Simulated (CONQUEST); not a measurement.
## A series of single points on Sn

System: Sn (Fd-3m, 4 atoms in the cell).
Method: Kohn-Sham DFT of a periodic cell, PBEsol, PseudoDojo NC PBEsol, no spin polarisation (CONQUEST 1.3).

The 7 runs differ only in the geometry, by an even scaling of the cell at fixed fractional positions. The structure derives from an entry of the Crystallography Open Database.

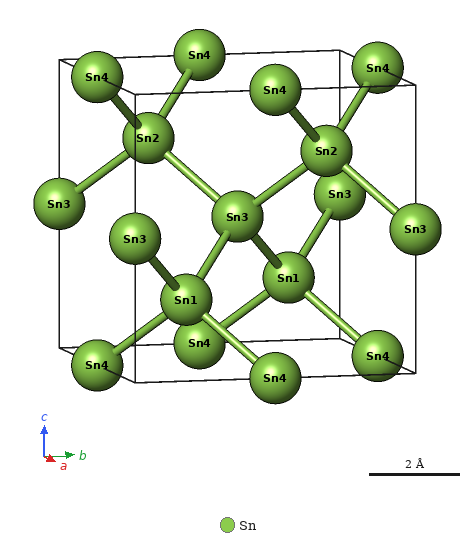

Figure 1. The structure of run 4 (ball-and-stick view of the cell 2 times as large as that of the calculation, set on its symmetry axes, seen slightly off an axis; atoms are numbered from 1 in the order of the input). An atom can appear more than once, as a periodic image.

## Input of run 4
```
IO.Title Sn
IO.Coordinates coords.dat
IO.FractionalAtomicCoords T
IO.Iprint 2
IO.Iprint_init 1
General.NumberOfSpecies 1
General.PseudopotentialType hamann
AtomMove.TypeOfRun static
AtomMove.FullStress T
Grid.PointsAlongX 48
Grid.PointsAlongY 48
Grid.PointsAlongZ 64
DM.SolutionMethod diagon
Diag.MPMesh T
Diag.GammaCentred T
Diag.MPMeshX 6
Diag.MPMeshY 6
Diag.MPMeshZ 4
Diag.kT 0.00183747
minE.SCTolerance 1e-6
SC.MaxIters 100
IO.AtomChargeOutput T
%block ChemicalSpeciesLabel
1 118.710 Sn
%endblock
```

Command:
```bash
OMP_NUM_THREADS=1 Conquest
```

Lattice vectors (Å) and fractional positions of run 4:
```
   4.572637    0.000000    0.000000
   0.000000    4.572637    0.000000
   0.000000    0.000000    6.466686
Sn  0.000000  0.500000  0.250000
Sn  0.500000  0.000000  0.750000
Sn  0.000000  0.000000  0.500000
Sn  0.500000  0.500000  0.000000
```

Run 5 has the same physical settings and fractional positions; its lattice vectors (Å) are:
```
   4.602920    0.000000    0.000000
   0.000000    4.602920    0.000000
   0.000000    0.000000    6.509513
```

## Results, with one run withheld

| run | volume per atom (Å³) | free energy per atom, from the lowest run given (meV) | pressure (GPa) |
| --- | --- | --- | --- |
| 1 | 31.775 | 45.26 | 5.10 |
| 2 | 32.451 | 26.45 | 3.79 |
| 3 | 33.127 | 13.48 | 2.47 |
| 4 | 33.803 | 5.11 | 1.50 |
| 5 | 34.479 | ? | ? |
| 6 | 35.155 | 0.00 | −0.28 |
| 7 | 35.831 | 2.94 | −1.07 |

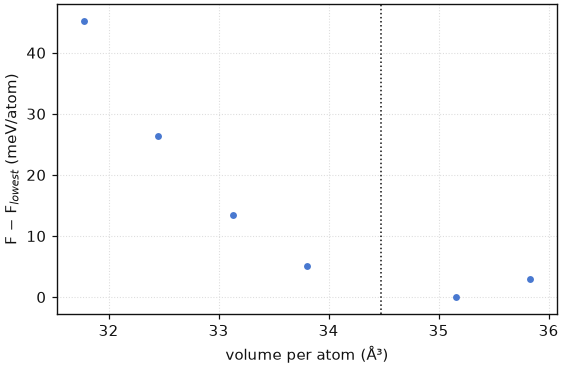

Figure 2. Free energy per atom of the runs given; the dotted line marks run 5.

What should run 5 give?

A cubic polynomial in V^(−2/3) (the Birch–Murnaghan form), fitted to the 6 runs given, misses them by at most 0.17 meV per atom. With x = V^(−2/3) − 0.09596 Å⁻², it reads F = 6.6029 + 5668.6 x + 1.2309e+06 x² + 9.0436e+06 x³ (meV per atom). At run 5 it gives 0.72 meV per atom, and the run itself gives 0.69. The slope of the fit gives a pressure −dF/dV of 0.55 GPa there, and the run prints 0.60 GPa. The two needn't agree exactly: the fit is approximate, and the printed stress carries an error of its own. The fit has its minimum at 34.923 Å³ per atom, where V d²F/dV² gives 41.7 GPa: the bulk modulus at this level, since symmetry fixes the shape and the positions.

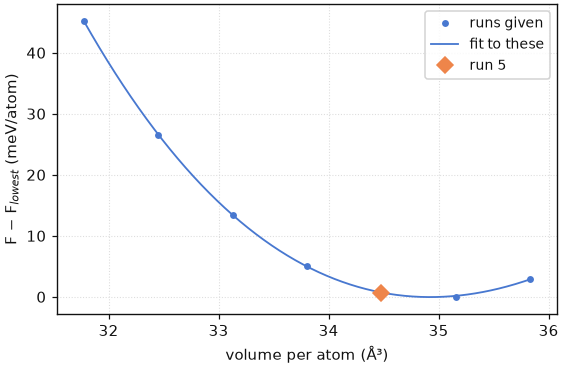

Figure 3. The fit and the withheld run.

## Some lines of the output (run 5)
```
[...]
          DFT Total Energy                 :      -314.460348091824756 Ha
          Free Energy (E-TS)               :      -314.466342421596948 Ha
          DFT Total Energy                 :      -314.464752207655920 Ha
          Free Energy (E-TS)               :      -314.465265384515362 Ha
          DFT Total Energy                 :      -314.465095725631386 Ha
          Free Energy (E-TS)               :      -314.465247909082848 Ha
          DFT Total Energy                 :      -314.465102624316955 Ha
          Free Energy (E-TS)               :      -314.465247344872864 Ha
          DFT Total Energy                 :      -314.465102206008339 Ha
          Free Energy (E-TS)               :      -314.465247130115358 Ha
          DFT Total Energy                 :      -314.465102010913597 Ha
      | Free Energy as E-TS      =      -314.465247130115358 Ha
      |* DFT total energy        =      -314.465102010913597 Ha
    force: Average pressure:      0.60353261 GPa
```

Notes: With a small basis of atomic orbitals these values can differ much from converged plane-wave results.

Run times: 7 timed runs behind this (PBEsol equation of state) took 32 to 38 s of wall time each (median 35 s), on one thread of Intel Xeon 6975P-C (Granite Rapids). The hosts were shared, so the times are rough.
